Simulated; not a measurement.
# What a change does: single-point calculation on TiAu

System: TiAu (P-6m2, 2 atoms in the cell).
Method of the first run: Kohn-Sham DFT of a periodic cell, LDA, built-in PAW, no spin polarisation.

The structure derives from a Materials Project entry. Text and figures count atoms from 1; the logs count them from 0 in places.

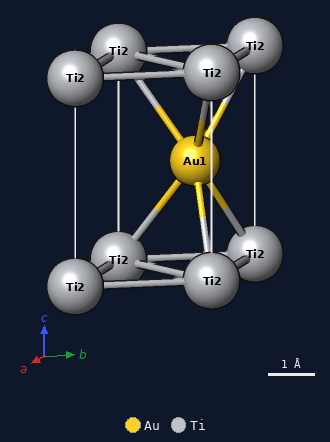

The structure (ball-and-stick view of the cell of the calculation, seen slightly off an axis; atoms are numbered from 1 in the order of the input). Near neighbours in the crystal (not all of them lie inside the picture): Au has 6 Au at 3.05 Å and 6 Ti at 2.91 Å; Ti has 6 Au at 2.91 Å and 6 Ti at 3.05 Å.

Input, the first run:
```yaml
crystal:
  lattice:
    - [3.0450491494, 0.0, 0.0]
    - [-1.5225245747, 2.6370899192, 0.0]
    - [0.0, 0.0, 4.6433351463]
  atoms:
    - { symbol: Au, position: [0.3333333333, 0.6666666667, 0.5] }
    - { symbol: Ti, position: [0.0, 0.0, 0.0] }
hamiltonian:
  xc: lda
  pseudopotentials: { kind: paw }
kpoints:
  mp_grid: { grid: [10, 10, 6] }
scf:
  occupations: { method: fermi_dirac, width: 0.05 }
output:
  forces: true
  stress: true
  eigenvalues: true
```

Launched with:
```bash
dft run input.yaml --threads 2 --pin off --max-ram 5632MiB --backend cpu --events-out ev --progress --plain --runs-dir out
```

Hardware: 2 threads of Intel Xeon @ 2.50GHz (Skylake/Cascade Lake), 189 GiB of memory available, shared host.

Output, shortened to warnings, some set-up lines, iterations and results (the first run):
```
Basis set: ecut = 420 eV, 735 PW (Γ)
Symmetry: 12 space group operations
k-points: 56 of 600 (time reversal used)
Initial density: superposition of atomic densities (neutral atoms: chi_scale 0, normalization atom), corrected by the library's trained network
[...]
SCF iter   1: F=—  HF=-15315.370416 eV  |F-HF|=—  |Δ(HF+E_count)|=         —  Δρ=9.21e-3  dr2=2.53e-2  ethr=1.77e-3  ⟨swp⟩=4.1  Hψ=4285  notcnv=0
SCF iter   2: F=—  HF=-15315.369100 eV  |F-HF|=—  |Δ(HF+E_count)|=   1.32e-3  Δρ=5.74e-3  dr2=1.54e-2  ethr=8.16e-5  ⟨swp⟩=1.0  Hψ=1569  notcnv=0
SCF iter   3: F=—  HF=-15315.366842 eV  |F-HF|=—  |Δ(HF+E_count)|=   2.26e-3  Δρ=1.00e-3  dr2=4.02e-4  ethr=4.97e-5  ⟨swp⟩=2.0  Hψ=1471  notcnv=0
SCF iter   4: F=—  HF=-15315.366759 eV  |F-HF|=—  |Δ(HF+E_count)|=   8.37e-5  Δρ=2.89e-4  dr2=3.61e-5  ethr=1.30e-6  ⟨swp⟩=2.9  Hψ=2029  notcnv=0
SCF iter   5: F=—  HF=-15315.366755 eV  |F-HF|=—  |Δ(HF+E_count)|=   3.22e-6  Δρ=5.47e-5  dr2=5.63e-7  ethr=1.16e-7  ⟨swp⟩=2.1  Hψ=1500  notcnv=0
SCF iter   6: F=-15315.366755 eV  HF=-15315.366755 eV  |F-HF|=1.26e-8  |Δ(HF+E_count)|=   1.81e-8  Δρ=1.09e-5  dr2=2.73e-8  ethr=3.23e-10  ⟨swp⟩=5.5  Hψ=4380  notcnv=0
SCF 1 converged in 6 iterations: F = -15315.366755 eV  dr2 = 2.73e-8
SCF converged after 6 iterations
Free energy (F): -15315.366755 eV
Harris-Foulkes:  -15315.366755 eV  (|F-HF|=1.26e-8)
Internal energy: -15315.337176 eV  (E = F + TS)
E sigma→0 (E₀):  -15315.351966 eV
Entropy (-TS):   -0.029579 eV (-14.789 meV/atom)
Fermi energy:    15.196379 eV
--- Per-component energies (eV) ---
  E_band       = -450.674779
  E_kinetic    = 872.632586
  E_local      = -2895.001876  (includes V_loc(G=0)·N_el)
  E_nonlocal   = 91.491130
  E_hartree    = 1206.053650
  E_xc         = -322.172723
  E_vxc        = -395.077266  (∫ρ·V_xc dr)
  E_paw        = -10420.917838  (= ΣΔE_a)
  E_vpaw       = -536.828460  (= ΣTr[D̂ρ^β])
  E_aug_tail   = 0.001404  (compensation charges beyond the density's cutoff)
  E_ewald      = -3848.272177
  E_core_change = 0.848668  (= ΣΔE_core)
  E_smearing   = -0.029579  (= −TS)
  E_closure    = 0.000000  (closes the sum)
  Σ components = -15315.366755   (vs F -15315.366755, Δ=0.00e0)
--- Forces (eV/Å), atoms counted from 1 ---
  atom   1  Au     0.00000000    -0.00000000     0.00000000
  atom   2  Ti     0.00000000     0.00000000     0.00000000
  max |Σ_I F_I| component: 4.63e-17 eV/Å
--- Stress (GPa, compression-positive) ---
      -15.453794       0.000000       0.000000
        0.000000     -15.453794      -0.000000
        0.000000      -0.000000     -18.794738
  P = ⅓ Tr σ = -16.5674 GPa (-165.674 kbar)
```

For the second run the input was changed thus:
```diff
-  xc: lda
+  xc: r2scan
```

Predict how the results change.

The total energies belong to different methods, so their difference says nothing on which is more stable or more accurate. The pressure goes from −16.57 to −9.70 GPa. The functional changes from LDA to r2SCAN. The SCF takes 9 iterations against 6. The default cutoff goes from 420 to 500 eV with the change. The plane waves at Γ go from 735 to 953. On the same kind of shared host the second run took about 2.5 times as long.

Output, shortened to warnings, some set-up lines, iterations and results (the second run):
```
Basis set: ecut = 500 eV, 953 PW (Γ), exchange–correlation on 96×96×144 points (64 copies of the dense FFT grid, shifted against one another)
Symmetry: 12 space group operations
k-points: 56 of 600 (time reversal used)
Initial density: superposition of atomic densities (neutral atoms: chi_scale 0, normalization atom), corrected by the library's trained network
[...]
SCF iter   1: F=—  HF=-15668.106128 eV  |F-HF|=—  |Δ(HF+E_count)|=         —  Δρ=2.66e-2  dr2=4.94e-1  dr2_τ=2.96e-2  ethr=1.77e-3  ⟨swp⟩=4.2  Hψ=4299  notcnv=0
SCF iter   2: F=—  HF=-15668.064037 eV  |F-HF|=—  |Δ(HF+E_count)|=   4.21e-2  Δρ=6.84e-3  dr2=1.31e-2  dr2_τ=1.10e-2  ethr=1.59e-3  ⟨swp⟩=2.0  Hψ=1786  notcnv=0
SCF iter   3: F=—  HF=-15668.070051 eV  |F-HF|=—  |Δ(HF+E_count)|=   6.01e-3  Δρ=5.18e-3  dr2=1.11e-2  dr2_τ=1.29e-3  ethr=4.24e-5  ⟨swp⟩=2.0  Hψ=1792  notcnv=0
SCF iter   4: F=—  HF=-15668.070431 eV  |F-HF|=—  |Δ(HF+E_count)|=   3.79e-4  Δρ=1.77e-3  dr2=7.52e-4  dr2_τ=6.71e-5  ethr=3.59e-5  ⟨swp⟩=2.0  Hψ=1732  notcnv=0
SCF iter   5: F=—  HF=-15668.070846 eV  |F-HF|=—  |Δ(HF+E_count)|=   4.15e-4  Δρ=5.91e-4  dr2=9.63e-5  dr2_τ=5.93e-6  ethr=2.43e-6  ⟨swp⟩=2.2  Hψ=1949  notcnv=0
SCF iter   6: F=—  HF=-15668.070862 eV  |F-HF|=—  |Δ(HF+E_count)|=   1.66e-5  Δρ=1.34e-4  dr2=3.93e-6  dr2_τ=2.13e-7  ethr=3.11e-7  ⟨swp⟩=2.3  Hψ=1780  notcnv=0
SCF iter   7: F=—  HF=-15668.070864 eV  |F-HF|=—  |Δ(HF+E_count)|=   1.87e-6  Δρ=4.63e-5  dr2=1.55e-6  dr2_τ=4.36e-8  ethr=1.27e-8  ⟨swp⟩=2.1  Hψ=1601  notcnv=0
SCF iter   8: F=—  HF=-15668.070864 eV  |F-HF|=—  |Δ(HF+E_count)|=   6.07e-8  Δρ=1.35e-5  dr2=1.06e-7  dr2_τ=1.77e-9  ethr=5.01e-9  ⟨swp⟩=1.6  Hψ=1195  notcnv=0
SCF iter   9: F=-15668.070864 eV  HF=-15668.070864 eV  |F-HF|=2.80e-10  |Δ(HF+E_count)|=  4.49e-10  Δρ=1.37e-6  dr2=4.57e-10  dr2_τ=3.85e-11  ethr=3.23e-10  ⟨swp⟩=4.0  …
SCF 1 converged in 9 iterations: F = -15668.070864 eV  dr2 = 4.57e-10
SCF converged after 9 iterations
Free energy (F): -15668.070864 eV
Harris-Foulkes:  -15668.070864 eV  (|F-HF|=2.80e-10)
Internal energy: -15668.044282 eV  (E = F + TS)
E sigma→0 (E₀):  -15668.057573 eV
Entropy (-TS):   -0.026583 eV (-13.291 meV/atom)
Fermi energy:    15.491038 eV
--- Per-component energies (eV) ---
  E_band       = -474.797646
  E_kinetic    = 873.440002
  E_local      = -2887.165376  (includes V_loc(G=0)·N_el)
  E_nonlocal   = 81.036697
  E_hartree    = 1209.836091
  E_xc         = -310.308697
  E_vxc        = -439.241596  (∫ρ·V_xc dr)
  E_paw        = -10786.181840  (= ΣΔE_a)
  E_vpaw       = -553.076970  (= ΣTr[D̂ρ^β])
  E_aug_tail   = 0.000799  (compensation charges beyond the density's cutoff)
  E_vtau       = 30.536621  (kinetic-family band-sum trace: ∫τ·v_τ [+ j·A + Jᵃ·Aᵃ] dr)
  E_ewald      = -3848.272177
  E_core_change = -0.429781  (= ΣΔE_core)
  E_smearing   = -0.026583  (= −TS)
  E_closure    = -0.000000  (closes the sum)
  Σ components = -15668.070864   (vs F -15668.070864, Δ=0.00e0)
--- Forces (eV/Å), atoms counted from 1 ---
  atom   1  Au     0.00000000    -0.00000000     0.00000000
  atom   2  Ti    -0.00000000    -0.00000000     0.00000000
  max |Σ_I F_I| component: 5.55e-17 eV/Å
--- Stress (GPa, compression-positive) ---
       -8.155523      -0.000000       0.000000
        0.000000      -8.155523      -0.000000
        0.000000      -0.000000     -12.795265
  P = ⅓ Tr σ = -9.7021 GPa (-97.021 kbar)
```

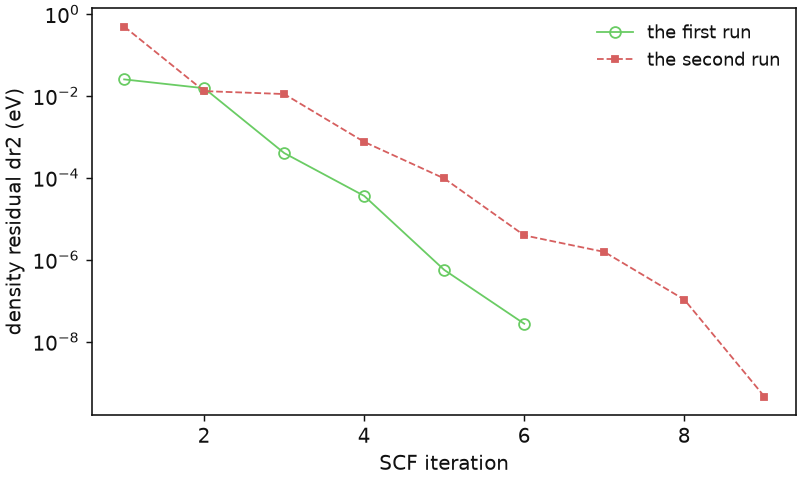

Convergence of the two runs: density residual dr2 against the SCF iteration. The first run takes 6 iterations in all, and the second run takes 9.

The two runs side by side:

```tsv
quantity	the first run	the second run
outcome	converged	converged
free energy per atom (eV)	−7657.6834	−7834.0354
energy per atom, smearing taken to zero (eV)	−7657.6760	−7834.0288
gap on the mesh (eV)	0.00	0.00
pressure (GPa)	−16.57	−9.70
largest force (eV/Å)	0.000	0.000
SCF iterations	6	9
irreducible k-points	56	56
plane waves at Γ	735	953
wall time (shared host)	3.2 s	8 s
```

For both runs: Spin–orbit coupling is left out, which matters for Au. For the first run: The cell is under a tension of 16.6 GPa at this level, so it is not at its volume of zero pressure. For the second run: The cell is under a tension of 9.7 GPa at this level, so it is not at its volume of zero pressure.
